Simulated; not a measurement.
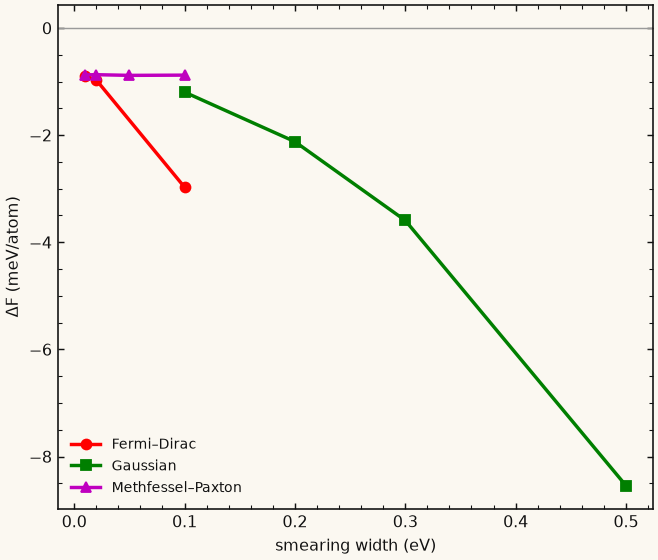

Free energy against smearing width for several smearing schemes.
The run: InP₃ (R-3m, 8 atoms in the cell), by DFT PBEsol, scalar-relativistic, plane waves, PAW; cutoff 420 eV, 6×6×6 k-mesh.
ΔF is counted from the tetrahedron result.

How far does each scheme shift the free energy at its largest width?

Answer. Fermi–Dirac smearing: −3 meV/atom at 0.1 eV. Gaussian smearing: −8.5 meV/atom at 0.5 eV. Methfessel–Paxton smearing: within 1 meV/atom of zero at 0.1 eV.

Time and hardware: 12 timed runs behind this (PBEsol single point) needed 12 to 19 s of wall time each (median 13 s), on 2 threads of Intel Xeon at 2.5 GHz (Skylake/Cascade Lake). Shared hosts; development build.
